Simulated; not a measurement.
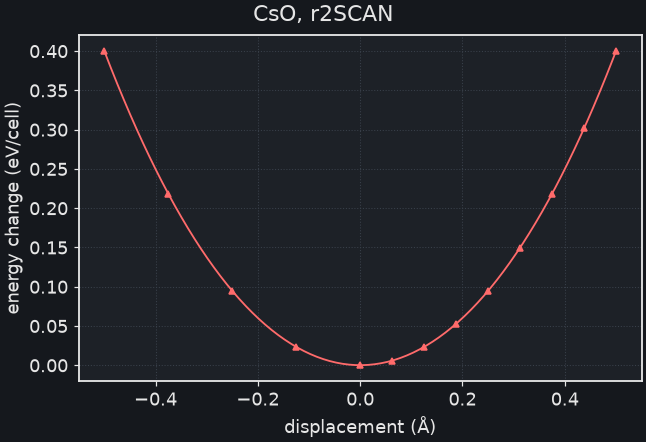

The picture above shows the energy change against displacement for CsO, space group Immm (No. 71).

Structure:
```
CELL_PARAMETERS angstrom
-2.16100 3.21500 3.75850
2.16100 -3.21500 3.75850
2.16100 3.21500 -3.75850
ATOMIC_POSITIONS crystal
Cs 0.25000 0.25000 0.00000
Cs 0.75000 0.75000 0.00000
O 0.62000 0.00000 0.62000
O 0.38000 0.00000 0.38000
```

Calculation: all atoms of one element of a crystal moved along a line, all else fixed, by plane-wave density functional theory with PAW datasets, free energies less that of the undisturbed cell, pressure positive in compression; scalar-relativistic. Level: r2SCAN, no spin polarisation.

| setting | value |
| --- | --- |
| wave cutoff | 500 eV |
| k mesh | 8×8×8 |
| occupations | Gaussian |
| smearing width | 0.05 eV |
| k shift | (0, 0, 0) (mesh steps) |
| start | as given |
| moved element | Cs |
| direction | (0, 0, 1) (Cartesian unit vector) |

The points at displacement −0.375, −0.125, 0.25 and 0.5 follow from computed ones by symmetry.

From this curve and the settings, what does the calculation give for the force along the direction (sum over moved atoms), pressure and gap on the k mesh at the same points?

The force along the direction (sum over moved atoms) falls from 1.70 eV/Å at displacement −0.5000 Å to −1.70 eV/Å at 0.5000 Å, and changes sign near 0.00 Å. The pressure goes from 1.917 GPa at displacement −0.5000 Å to 1.917 GPa at 0.5000 Å, not monotonically, with a low of −0.555 GPa at 0.0000 Å, and changes sign near −0.23 Å and 0.24 Å. The gap on the k mesh stays open and runs from 2.434 eV at displacement −0.5000 Å to 2.434 eV at 0.5000 Å, with its least value, 2.222 eV, at 0.0000 Å.

```csv
displacement (Å),force along the direction (sum over moved atoms) (eV/Å),pressure (GPa),gap on the k mesh (eV)
-0.5000,1.70,1.917,2.434
-0.3750,1.21,0.835,2.344
-0.2500,0.77,0.062,2.277
-0.1250,0.37,-0.401,2.236
0.0000,0.00,-0.555,2.222
0.0625,-0.19,-0.516,2.225
0.1250,-0.37,-0.401,2.236
0.1875,-0.57,-0.208,2.253
0.2500,-0.77,0.062,2.277
0.3125,-0.99,0.410,2.308
0.3750,-1.21,0.835,2.344
0.4375,-1.45,1.338,2.387
0.5000,-1.70,1.917,2.434
```

Limits of the calculation: reference crystal is not relaxed.

Run times: 9 of the runs behind this (r2SCAN single point; inputs of 4 atoms) needed 34 to 46 s of wall time each (median 44 s), on one thread of Arm Neoverse V1. Launch command: `dft run input.yaml --threads 1 --pin off --max-ram 2560MiB --backend cpu --events-out ev --progress --plain --runs-dir out`. The hosts were shared, and the program was a development build.
